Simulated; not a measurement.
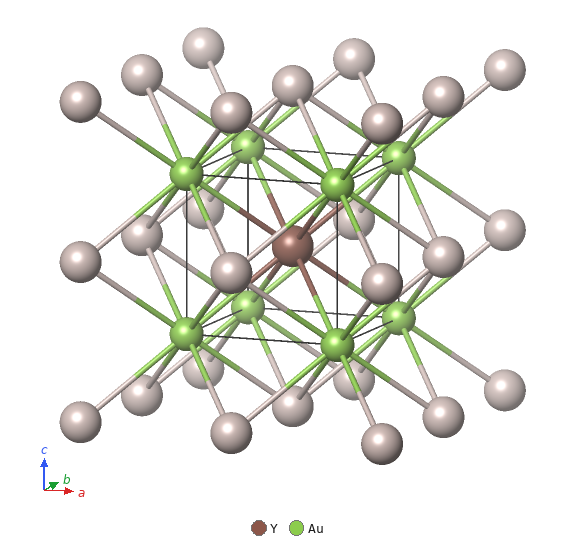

An orthographic ball-and-stick view of the structure, slightly off an axis. Atoms at the boundary of the conventional unit cell (the box) are drawn once for each face, edge or corner they touch. Periodic images bonded to atoms of the box are shown as well, in fainter colours.

YAu, caesium chloride (CsCl, B2) type, space group Pm-3m (No. 221), a = 3.604 Å, b = 3.604 Å, c = 3.604 Å, α = 90.00°, β = 90.00°, γ = 90.00°. The initial geometry was a structure as deposited in the Crystallography Open Database. Earlier steps of the study may have refined or changed the cell and positions. The program was used for an electronic-structure calculation on it.

This one geometry was computed with an electronic-structure code (DFT, plane waves, PAW) at four levels of theory: PBE, r2SCAN, PBE with spin-orbit coupling and PBEsol.

**Which level gives the highest pressure at this volume, and what does that say about its equilibrium volume?**

Highest: PBE (0.0 GPa), which points to the largest equilibrium volume. Lowest, with the smallest volume: PBEsol (-4.0 GPa). Levels within 0.5 GPa of each other can't be told apart.

**How does the band gap change with the level of theory?**

All levels give a metal.

**Collect the results in a table.**

| level | cutoff (eV) | k-mesh of the run's cell | gap (eV) | pressure (GPa) |
| --- | --- | --- | --- | --- |
| PBE | 420 | 12×12×12 | metal | 0.0 |
| r2SCAN | 500 | 12×12×12 | metal | -1.5 |
| PBE with spin-orbit coupling | 420 | 12×12×12 | metal | -0.6 |
| PBEsol | 420 | 12×12×12 | metal | -4.0 |

Gaps are taken on the k-mesh or band path of each run.

Wall times with 2 atoms in the input: PBE single point, 52 s; PBEsol single point, 53 s; r2SCAN single point, 77 s; PBE single point with spin-orbit coupling, 88 s. They ran on one thread of Intel Xeon at 2.5 GHz (Skylake/Cascade Lake). Launch command: `dft run input.yaml --threads 1 --pin off --max-ram 2560MiB --backend cpu --events-out ev --progress --plain --runs-dir out`. Each time covers all that its run computed. The hosts were shared with other jobs. The program was a development build.
